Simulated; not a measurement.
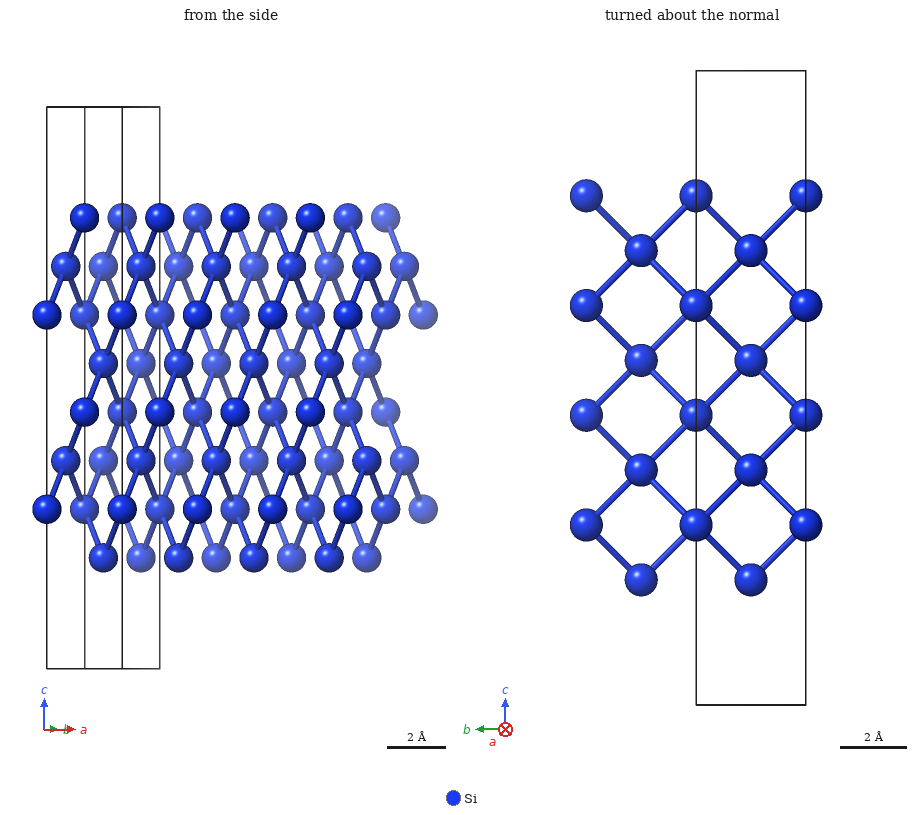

A ball-and-stick picture of a periodic slab, seen from the side and turned about the normal. The surface normal points up in side views; the box is the simulation cell. 4×2 cells are drawn in the plane, with atoms at the edges repeated.

The cell holds 8 Si.

Estimate the thickness.

About 12 Å from the lowest to the highest atom, with about 8 Å of vacuum to the next image.

Go down through the slab and list the planes.

Eight planes: Si / Si / Si / Si / Si / Si / Si / Si.

Origin of the cell: a structure listed in the Materials Project. The crystal was then opened or pressed together across a cut. The program was used for an electronic-structure calculation on it.

The LDA single point behind this (8 atoms in its input) needed 3.3 min of wall time on 2 threads of Intel Xeon at 2.5 GHz (Skylake/Cascade Lake), with a peak memory of 1.8 GiB. The host was shared, and the program was a development build.
